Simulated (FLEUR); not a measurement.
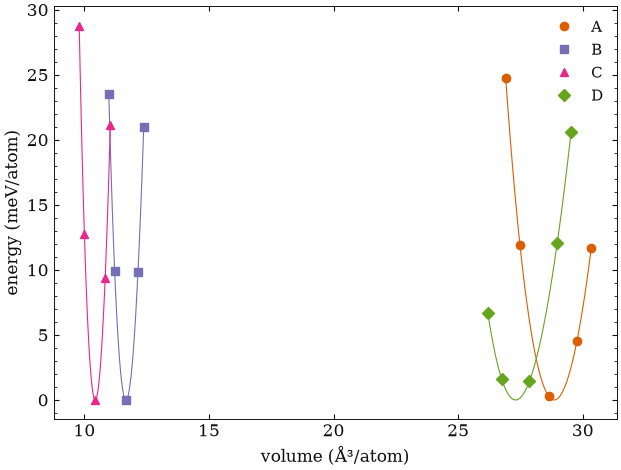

The plot gives the computed energy against volume, with one curve for each compound, for AlN, BP, CuI and GaSb (all in space group F-43m (No. 216)). The labels are replaced by letters.

Computed with FLEUR MaX-R8.1 (later development tree): all-electron LAPW DFT, no spin polarisation; energies at scaled volumes of the given cell, shape and fractions fixed, counted from the fit's minimum, third-order Birch-Murnaghan fit. Level: r2SCAN.

- occupations: Fermi–Dirac
- smearing width: 0.05 eV
- potentials: all electron

Question: Which letter stands for which compound?

Answer: A: GaSb; B: BP; C: AlN; D: CuI.
